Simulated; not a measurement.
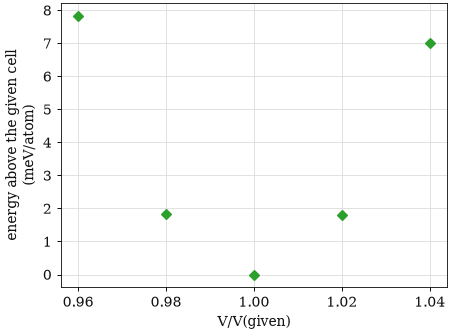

The figure shows the energy above the given cell against V/V(given).

Method: plane-wave density functional theory, PAW datasets, Gaussian smearing 0.05 eV: equation of state, the given zero-pressure cell scaled in volume with shape and atoms relaxed (as far as symmetry leaves them free). Level: PBE with D3(BJ)-ATM, no spin polarisation. The state reached is without moments.

Question: For which of these solids was it computed?
A. MgO, Fm-3m (No. 225), 9.4 Å³/atom
B. SrC₂, C2/c (No. 15), 19.0 Å³/atom
C. SbPd, P6_3/mmc (No. 194), 20.4 Å³/atom

Answer: A, MgO: energy above the given cell from 0.00 meV/atom to 7.83 meV/atom. The others give: SbPd, energy above the given cell from 0.00 meV/atom to 12.79 meV/atom; SrC₂, energy above the given cell from 0.00 meV/atom to 4.51 meV/atom.

For SbPd, limits of the calculation: no spin-orbit coupling, which matters for these elements.

Timing: 15 of the runs behind this (inputs of 2 to 6 atoms) took 0.51 to 15 s of wall time each (median 3.8 s), on 4 threads of Arm Neoverse V1 or Arm Neoverse V2. The hosts were shared, so the times are rough. The program was a development build.
